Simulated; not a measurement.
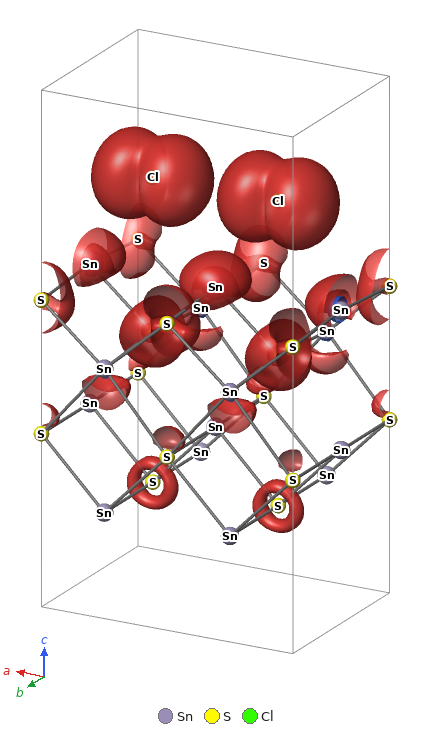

Figure 1: Sn4S4Cl (slab). Isosurfaces of the magnetisation density (up minus down) at +0.003 (red) and −0.003 e/Å³ (blue), seen at an oblique angle. Sticks mark near contacts.

Not relaxed (largest force component 1.4 eV/Å); spin-polarised.

All numbers below come from an electronic-structure code, DFT PBEsol, scalar-relativistic, plane waves, PAW.

Core electrons are frozen (PAW), and the valence fields are smoothed inside the atomic spheres.

Question: Describe the spin distribution.

Answer: The spin density sits on Cl: +0.4 μB in one cell of 9 atoms: a single local moment. The cell of the calculation (9 atoms) carries 0.6 μB of net spin moment.

The PBEsol single point behind this took 69 s of wall time on 4 threads of Intel Xeon Platinum 8259CL (Skylake/Cascade Lake). Shared host; development build.
